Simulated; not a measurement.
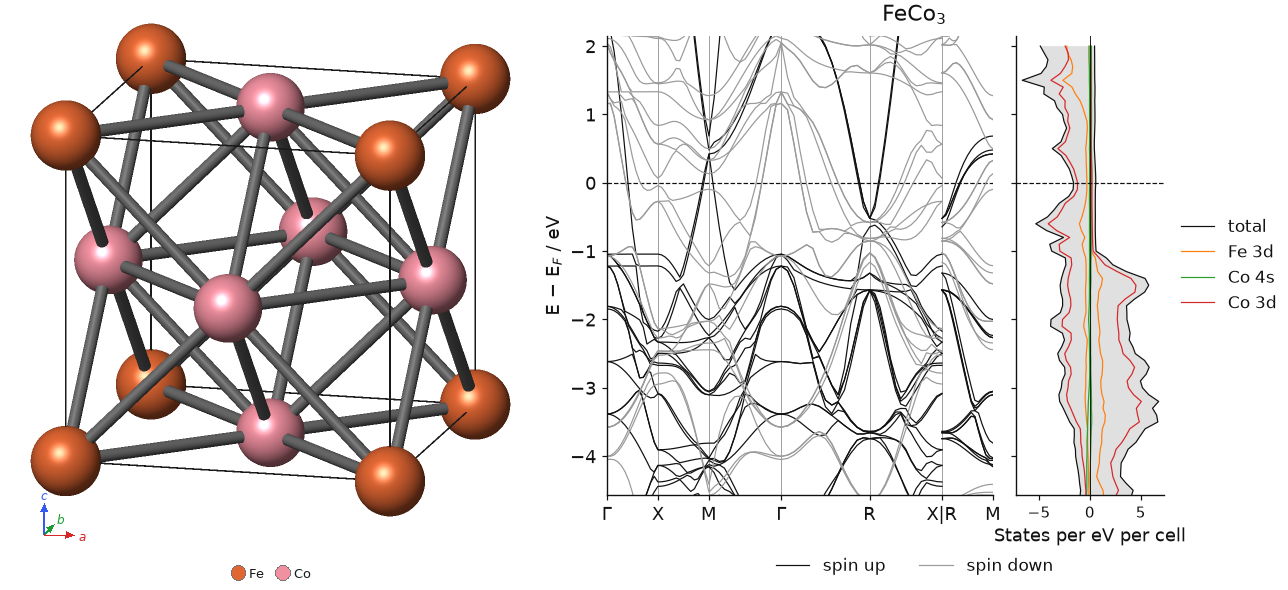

Band structure and density of states, beside the structure. Energies are counted from the Fermi level. The partial curves are projected on Löwdin-orthogonalised atomic shells. Spin-down states are drawn negative.

Calculation on FeCo3, space group Pm-3m, 4 atoms in the cell.

Method: DFT r2SCAN, scalar-relativistic, plane waves, PAW, spin-polarised, 12×12×12 k mesh, Gaussian smearing of 0.1 eV.

> Metal, semiconductor or insulator?

A metal: 4 spin-up and 6 spin-down bands cross the Fermi level along this path.

> Which states dominate at the Fermi level?

By projected weight, the states within 0.3 eV of the Fermi level are Co 3d (70 %) and Fe 3d (15 %).

The run may have settled in a state above the lowest, so this need not be the ground state.

Timing: a run of the calculation behind this (4 atoms in its input, 2 SCF iterations) took 2.3 min on one thread of Intel Xeon Platinum 8259CL (Skylake/Cascade Lake), with a peak memory of 0.8 GiB. The host was shared, and the program was a development build.
